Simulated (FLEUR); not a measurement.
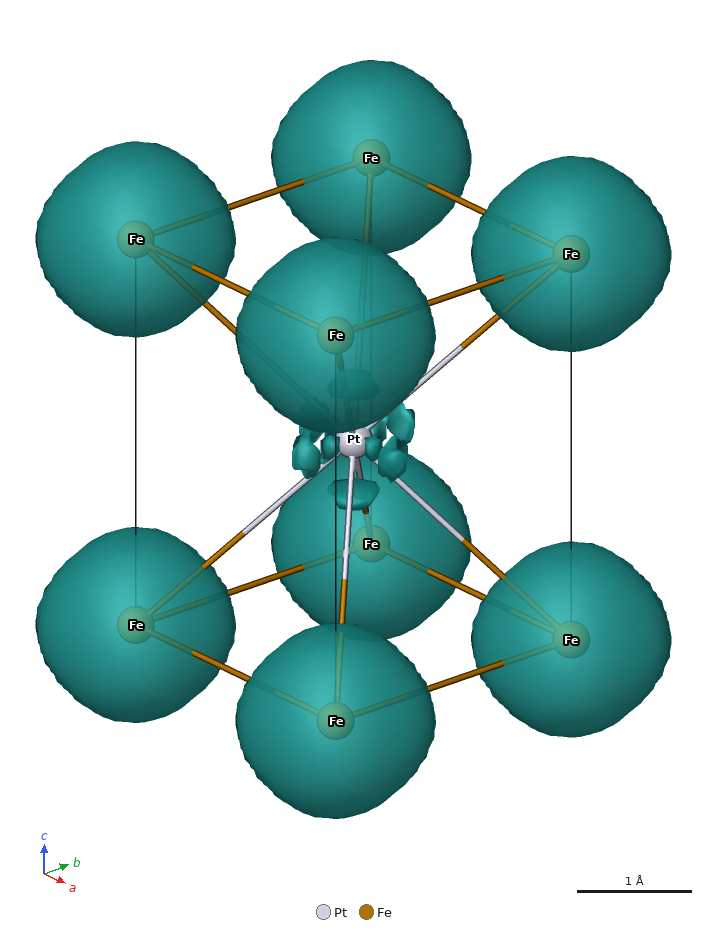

Figure. FePt. Isosurfaces of the magnetisation density (up minus down) at +0.2 (teal) and −0.2 e/Å³ (pink), seen at an oblique angle. Sticks mark near contacts.

Space group P4/mmm; spin-polarised.

These are results of Kohn-Sham DFT of a periodic cell, PBE, all-electron in FLEUR, not measurements.

Describe the spin distribution.

Answer. The largest spin moments sit on Fe: +2.9 μB in one cell of 2 atoms, with smaller moments on other sites: Pt (up to +0.40 μB): parallel main moments, as the calculation's own cell holds one site of this kind. The cell of the calculation (2 atoms) carries 3.3 μB of net spin moment.

The PBE single point behind this (2 atoms in its input) took 6.3 min (wall time) on one thread of Intel Xeon 6975P-C (Granite Rapids). The host was shared, so the time is rough.
